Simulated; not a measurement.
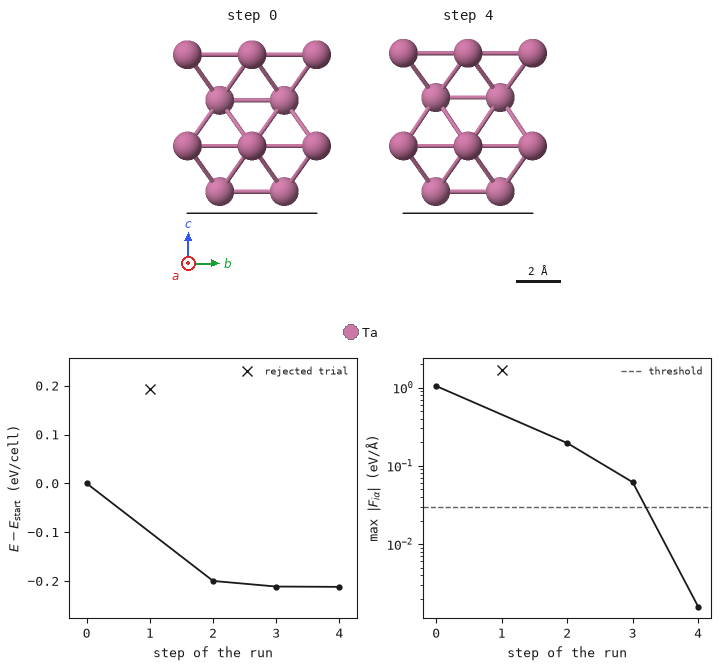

First and last geometry of a constrained relaxation of a slab of composition Ta (cut from the Fm-3m phase), with the history of the run. The picture is a ball-and-stick view of the cell of the calculation, outlined in the plane, without the vacuum, seen along the a axis.

Case: clean slab, lower half held. The slab is the (1 0 0) face of Ta. 8 atoms are held fixed.

Computed with an electronic-structure code, DFT PBE+D3(BJ), scalar-relativistic, plane waves, PAW. (plane-wave cutoff 420 eV; k-point mesh 5 × 5 × 1; occupations gaussian; smearing width 0.1 eV; no spin polarisation; dipole correction; atoms relaxed in a fixed cell; force threshold 0.03 eV/Å; at most 70 steps)

### What do the curves and the structures tell?

It converged. Over 3 accepted moves (4 points after the start) the energy falls by 0.212 eV per cell of the calculation. The largest force component left free by the constraints goes from 1 to 0.0016 eV/Å. The line search rejected the trial step at point 1 of the run, counted from 0. The largest moves, 0.13 Å, are those of Ta atoms. The cell stays as it was. Among the contacts that change: Ta–Ta 2.957 → 3.049 Å, Ta–Ta 2.957 → 2.915 Å. The run took 88 s on 4 threads of Arm Neoverse V2, with other jobs on the host, peak memory 2.1 GiB.

```csv
step,"E − E(0), meV/atom","largest force component, eV/Å",note
0,0.00,1.0452,
1,12.04,1.6969,rejected
2,-12.48,0.1956,
3,-13.20,0.0618,
4,-13.24,0.0016,
```
